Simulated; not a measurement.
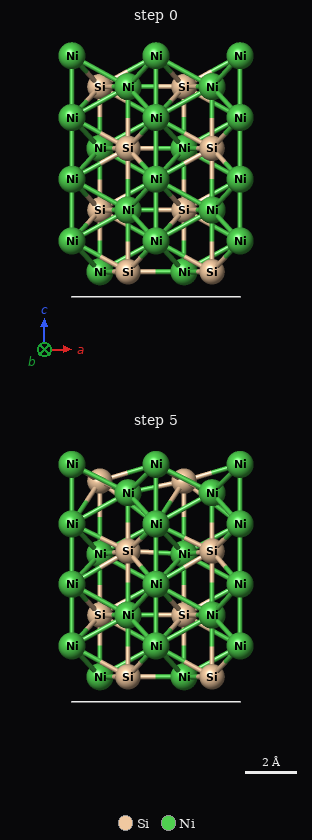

The structure of a slab of composition SiNi2 (cut from the P6_3/mmc phase) before (top) and after (bottom) a constrained relaxation, at one scale.

A ball-and-stick model of the 2 × 1 repeat of the cell, outlined in the plane, without the vacuum, seen along the b axis.

Case: clean slab, lower half held. The slab is the (0 0 1) face of SiNi2. 6 atoms are held fixed.

Computed with an electronic-structure code, DFT PBEsol, scalar-relativistic, plane waves, PAW. Set-up: plane-wave cutoff 420 eV; k-point mesh 9 × 9 × 1; occupations gaussian; smearing width 0.1 eV; no spin polarisation; dipole correction; atoms relaxed in a fixed cell; force threshold 0.03 eV/Å; at most 70 steps.

### What changed between the two?

The atom that moves furthest is a Si atom (0.42 Å along the normal (+c)). By element the largest moves are Si 0.42 Å, Ni 0.15 Å. The cell doesn't change. Near-neighbour distances that change, for instance: Ni–Si 2.458 → 2.907 Å, Ni–Si 2.549 → 2.810 Å, Ni–Si 2.549 → 2.330 Å, Ni–Si 2.458 → 2.326 Å. Over 5 geometry steps the energy falls by 0.346 eV per cell of the calculation. The largest force component left free by the constraints goes from 1.3 to 0.021 eV/Å.

Limits of the set-up: an element that often carries a moment was run without spin polarisation.

Time and hardware: a run of the PBEsol relaxation behind this (12 atoms in its input) took 76 s on 4 threads of Intel Xeon Platinum 8488C (Sapphire Rapids), with a peak memory of 1.1 GiB. Command: `dft run input.yaml --threads 4 --pin off --max-ram 10240MiB --backend cpu --events-out ev --progress --plain --runs-dir out`. The host was shared, and the program was a development build.
